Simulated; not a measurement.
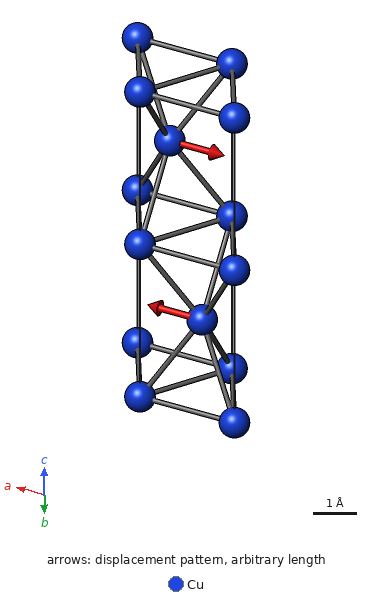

The lowest optical mode of crystalline Cu relaxed at 7 GPa, space group P6₃/mmc (No. 194), at the zone centre. Displacements are drawn as red arrows; their common scale and sign are arbitrary. Style: ball-and-stick. Shown: the cell of the calculation, from a free direction.

Level of theory: DFT PBE, scalar-relativistic, plane waves, PAW.

Input file:
```yaml
crystal:
  lattice:
    - [2.5279666242, 0.0, 0.0]
    - [-1.2639833121, 2.1892833165, 0.0]
    - [0.0, 0.0, 8.2729176609]
  atoms:
    - { symbol: Cu, position: [0.0, 0.0, 0.0] }
    - { symbol: Cu, position: [0.3333333333, 0.6666666667, 0.25] }
    - { symbol: Cu, position: [0.0, 0.0, 0.5] }
    - { symbol: Cu, position: [0.6666666667, 0.3333333333, 0.75] }
basis:
  ecutwfc: 420
kpoints:
  mp_grid: { grid: [18, 18, 6] }
hamiltonian:
  xc: pbe
scf:
  occupations: { method: fermi_dirac, width: 0.15 }
output:
  eigenvalues: true
phonons:
  method: dfpt
  eigenvectors: true
```

Command:
```bash
dft run input.yaml --threads 1 --pin off --max-ram 3072MiB --backend cpu --events-out ev --progress --plain --runs-dir out
```

The frequencies depend somewhat on the k-mesh and the smearing.

### Is this crystal at a minimum with respect to the drawn distortion?

Yes: this softest mode has a real frequency, and so have all others here. That speaks for this wave vector alone: the rest of the zone isn't judged here. This is the E₂g mode (doubly degenerate; one member of the set is drawn) at 83 cm⁻¹, the lowest optical level, Raman-active by symmetry. The Cu (2a) atoms stay at rest; atoms of one kind move against one another, with no net shift of their sublattice.

Timing: the PBE phonon run behind this took 8.5 min of wall time on one thread of Intel Xeon 6975P-C (Granite Rapids), with a peak memory of 2.4 GiB. The host was shared with other jobs. The program was a development build.
